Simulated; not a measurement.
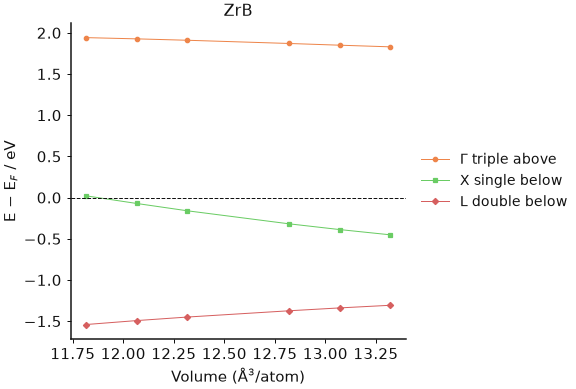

Levels at named k points against volume, from the Fermi level of each run. Each is named by its point, its degeneracy (spin aside) and its side of the Fermi level at the middle volume, where it is the nearest level on that side.

System: rocksalt ZrB, space group Fm-3m, 2 atoms in the primitive cell. The cell is scaled at fixed shape and fractional positions; at the middle volume, cubic a = 4.681 Å. Computed with an electronic-structure code: LDA, built-in PAW, no spin polarisation, no spin-orbit coupling, 10×10×10 k mesh, 420 eV cutoff, Fermi-Dirac smearing of 0.05 eV.

> How does each level move against the Fermi level from 11.81 Å³/atom to 13.32 Å³/atom?

Γ triple above goes from +1.94 to +1.83 eV, X single below goes from +0.02 to −0.45 eV and L double below goes from −1.54 to −1.31 eV.

```
       volume  Γ triple above (eV)  X single below (eV)  L double below (eV)
11.81 Å³/atom                 1.94                 0.02                −1.54
12.07 Å³/atom                 1.93                −0.07                −1.49
12.32 Å³/atom                 1.91                −0.16                −1.45
12.82 Å³/atom                 1.87                −0.32                −1.37
13.07 Å³/atom                 1.85                −0.39                −1.34
13.32 Å³/atom                 1.83                −0.45                −1.31
```

The PAW data sets were made with another functional. The Fermi level is that of this mesh and smearing. The pressure runs from 43 to 11 GPa along the series.

Timing: 6 timed runs behind this (LDA single point; inputs of 2 atoms) needed 0.65 to 0.87 s of wall time each (median 0.68 s), on 2 threads of Arm Neoverse V1. Launch command: `dft run input.yaml --threads 2 --pin off --max-ram 5632MiB --backend cpu --events-out ev --progress --plain --runs-dir out`. The hosts were shared with other jobs. The program was a development build.
